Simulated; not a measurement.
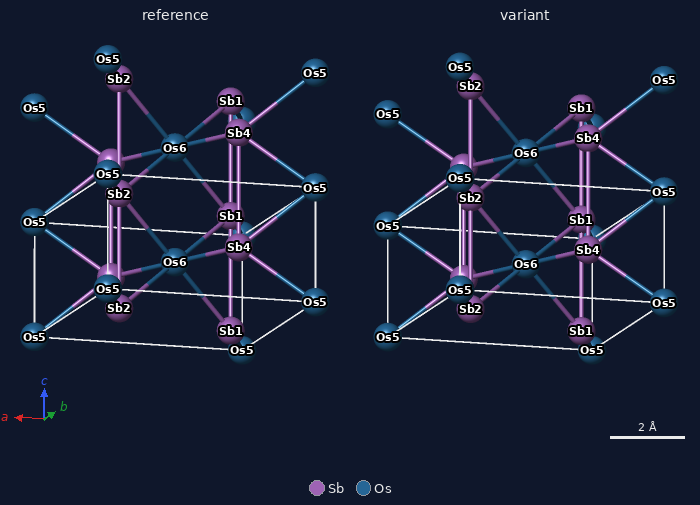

Left: solid Sb₂Os (set up in Pnnm). Right: the same structure after one change, at the same scale. A ball-and-stick model of the cell of the calculation, repeated 1 × 1 × 2 with one cell outlined, seen from a free direction.

The calculation used an electronic-structure code, DFT LDA, scalar-relativistic, plane waves, PAW. Set-up: plane-wave cutoff 420 eV; k-point mesh 6 × 6 × 12; occupations gaussian; smearing width 0.02 eV; no spin polarisation.

> Which change leads from the left to the right?

The volume is changed by −6.0 %. The cell's shape and the atoms are relaxed at that volume.

> And its effect?

The drawn cell changes as follows: a 5.918 → 5.824 Å (−1.6 %), b 6.649 → 6.538 Å (−1.7 %), c 3.188 → 3.097 Å (−2.9 %); the volume changes by −6.0 %. The largest moves relative to the cell, 0.016 Å, are those of Sb atoms. Os stays in place. Among the bonded contacts that change: Sb–Sb 3.188 → 3.097 Å, Sb–Sb 2.859 → 2.789 Å, Os–Sb 2.609 → 2.559 Å, Os–Sb 2.645 → 2.602 Å. The space group stays Pnnm (No. 58). Energy change: +38.7 meV per atom. The pressure goes from 0.0 to 10.5 GPa. The gap on the k-mesh goes from 0.31 to 0.32 eV.

Wall-clock times with 6 atoms in the input: LDA fixed-volume relaxation, 3.6 min; LDA cell relaxation, 5.7 min. They ran on one thread of Arm Neoverse V2. Launch command: `dft run input.yaml --threads 1 --pin off --max-ram 2560MiB --backend cpu --events-out ev --progress --plain --runs-dir out`. Each time covers all that its run computed. The hosts were shared, and the program was a development build.
